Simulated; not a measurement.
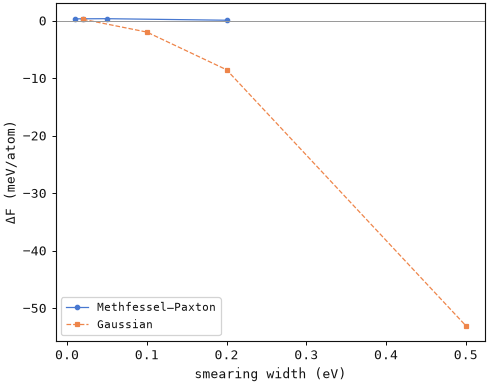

Free energy against smearing width for several smearing schemes.
WO2 (P2_1/c, 6 atoms in the cell); DFT PBEsol, scalar-relativistic, plane waves, PAW; cutoff 420 eV, 14×8×8 k-mesh.
ΔF is counted from the tetrahedron result.

Q: How far does each scheme shift the free energy at its largest width?

A: Methfessel–Paxton smearing: within 1 meV/atom of zero at 0.2 eV. Gaussian smearing: −53 meV/atom at 0.5 eV. Plain smearing lowers the free energy by a term of second order in the width; Methfessel–Paxton and cold smearing are built to cancel that term.

Run times: 9 timed runs behind this (PBEsol single point; inputs of 6 atoms) took 27 to 64 s of wall time each (median 34 s), on one thread of Intel Xeon at 2.7 GHz. The hosts were shared with other jobs. The program was a development build.
